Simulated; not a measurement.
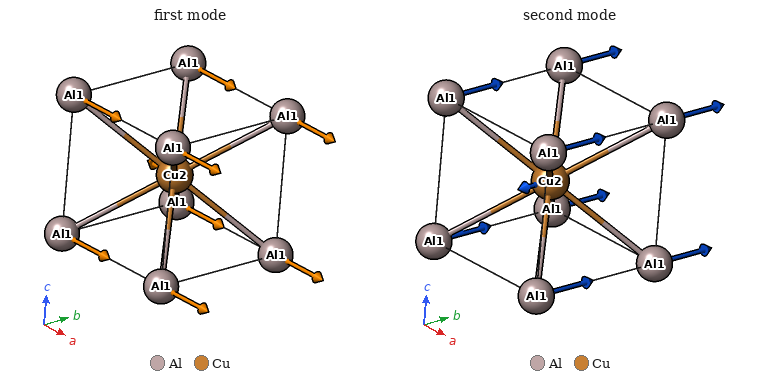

The system is AlCu (Pm-3m, No. 221; 2 atoms in the cell); the picture shows the reference structure; its two panels give the patterns of the first and the second mode as arrows. 
- The energy is mapped over two normal modes frozen in (zone-centre modes of the 2-atom cell of this scan).
- First axis: amplitude of mode 4 (253 cm⁻¹), largest displacement. Second axis: amplitude of mode 5 (253 cm⁻¹), largest displacement.
- Nothing is relaxed (the cell and all other modes fixed).
- Grid: 7 × 7 points; 10 points were computed and 39 follow by symmetry.
- Points are written as (first, second).
- Energies are in meV per cell, from the lowest grid point.
- Method: DFT PBEsol, scalar-relativistic, plane waves, PAW. Settings: cutoff 520 eV, k-mesh 16×16×16, gaussian smearing 0.15 eV, no spin polarisation.

Its coordinates:

```xyz
2
Lattice="2.9560 0.0000 0.0000 0.0000 2.9560 0.0000 0.0000 0.0000 2.9560" Properties=species:S:1:pos:R:3 pbc="T T T"
Al    0.0000    0.0000    0.0000
Cu    1.4780    1.4780    1.4780
```

Range: amplitude of mode 4 (253 cm⁻¹), largest displacement from −0.115 to 0.115 Å; amplitude of mode 5 (253 cm⁻¹), largest displacement from −0.115 to 0.115 Å.

### What will the energy surface look like?

The lowest grid point is at (0.000 Å, 0.000 Å). No other kind of well shows on this grid. The highest grid point, (−0.115 Å, −0.115 Å), lies 126 meV above the lowest.

```
second ↓, first →  −0.115  −0.077  −0.038  0.000  0.038  0.077  0.115
            0.115     126      89      67     60     67     89    126
            0.077      89      54      34     27     34     54     89
            0.038      67      34      13      7     13     34     67
            0.000      60      27       7      0      7     27     60
           −0.038      67      34      13      7     13     34     67
           −0.077      89      54      34     27     34     54     89
           −0.115     126      89      67     60     67     89    126
```

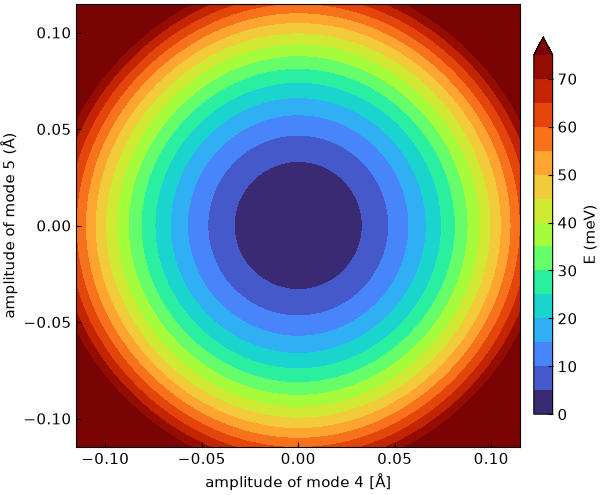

Drawn: filled contours, one colour for all values above the top of the scale. Between grid points the surface is interpolated.

Time for the 10 points that were run: 11 min on 1 thread of Arm Neoverse N1 (shared host).

PAW datasets: the set soft_1.
